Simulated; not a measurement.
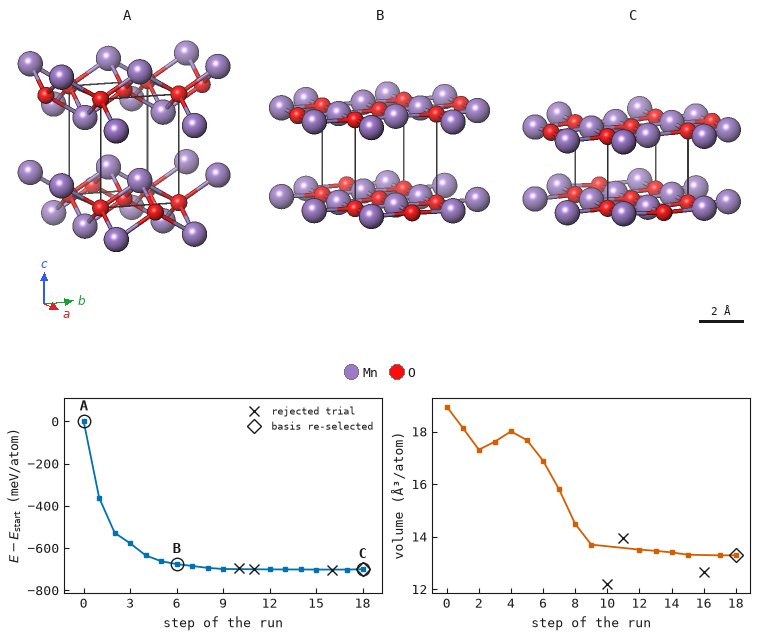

Frames of a relaxation of solid MnO (a generated structure, set up in P4/nmm) (coarse preliminary run), marked on the history of the run. The picture is a ball-and-stick view of the cell of the calculation, seen slightly off an axis.

Case: Sn → Mn on all its sites, cell and atoms relaxed.

Method: DFT PBE, scalar-relativistic, plane waves, PAW.

The input:
```yaml
crystal:
  lattice:
    - [3.8682628233, 0.0, 0.0]
    - [0.0, 3.8682628233, 0.0]
    - [0.0, 0.0, 5.0662400529]
  atoms:
    - { symbol: Mn, position: [0.0, 0.5, 0.2287756892], spin: 4.45 }
    - { symbol: Mn, position: [0.5, 0.0, 0.7712243108], spin: 4.45 }
    - { symbol: O, position: [0.5, 0.5, 0.0] }
    - { symbol: O, position: [0.0, 0.0, 0.0] }
basis:
  ecutwfc: 420
kpoints:
  mp_grid: { grid: [6, 6, 4] }
hamiltonian:
  xc: pbe
scf:
  occupations: { method: gaussian, width: 0.1 }
output:
  forces: true
  stress: true
  eigenvalues: true
  populations: true
magnetization:
  spin_polarized: true
relax:
  adjacent_minimum: "off"
  f_tol: 0.05
  max_steps: 60
  cell: { stress_tol: 0.5 }
```

Launched with:
```bash
dft run input.yaml --threads 1 --pin off --max-ram 2560MiB --backend cpu --events-out ev --progress --plain --runs-dir out
```

Q: What happens along the run?

A: The largest moves relative to the cell, 0.84 Å, are those of Mn1 and Mn2. Mn2 goes along +c. O stays in place. Cell: a = b 3.868 → 3.982 Å (+2.9 %), c 5.066 → 3.352 Å (−33.8 %). Volume −29.9 %. Among the contacts that change: Mn1–O3 2.255 → 1.992 Å. Bond angles that change, for instance: O3–Mn1–O3 118.1° → 175.8°, Mn1–O3–Mn1 118.1° → 175.8°, Mn1–O3–Mn2 105.3° → 90.1°. The space group stays P4/nmm (No. 129). The energy falls by 700 meV per atom in 14 accepted moves (18 points after the start). Largest force component: 3.7 eV/Å at the start, 0.013 eV/Å at the end. Pressure: −15.71 GPa at the start and −0.19 GPa at the end. The line search rejected the trial steps at points 10, 11, 16 of the run, counted from 0. The SCF was repeated once at an unchanged geometry on a basis and grid sized afresh for the cell, which shifted the energy by 1.7 meV per atom at most. The run may lie on a higher electronic state than the lowest, so the end point isn't shown to be the ground-state structure. Cost: 3.5 min on 1 thread of Intel(R) Xeon(R) Platinum 8375C CPU @ 2.90GHz (Ice Lake) (shared host), peak memory 0.48 GiB. Energy changes below include the shifts from bases selected anew. From step 0 to 6: Mn atoms move most (0.91 Å), volume −10.9 %, energy −676 meV per atom. From step 6 to 18: Mn atoms move most (0.10 Å), volume −21.3 %, energy −24.2 meV per atom.

```csv
step,"E − E(0), meV/atom","largest force component, eV/Å","pressure, GPa","volume, Å³/atom",note
0,0.00,3.6939,-15.71,18.952,
1,-361.90,2.2052,-9.38,18.144,
2,-527.34,0.6869,-0.13,17.312,
3,-576.98,0.4797,0.23,17.621,
4,-634.18,0.3929,-1.59,18.009,
5,-661.78,0.1757,-1.07,17.675,
6,-675.50,0.0216,-0.68,16.891,
7,-684.27,0.0041,-0.84,15.799,
8,-693.32,0.0004,0.49,14.486,
9,-698.58,0.0067,-1.59,13.699,
10,-694.32,0.0401,4.91,12.183,rejected
11,-697.58,0.0006,0.88,13.933,rejected
12,-700.62,0.0058,0.01,13.508,
13,-700.78,0.0067,0.01,13.462,
14,-700.97,0.0083,0.02,13.404,
15,-701.29,0.0117,0.02,13.314,
16,-701.61,0.0459,0.21,12.664,rejected
17,-701.41,0.0132,0.01,13.291,
18,-699.70,0.0132,-0.19,13.291,"same geometry, new basis"
```
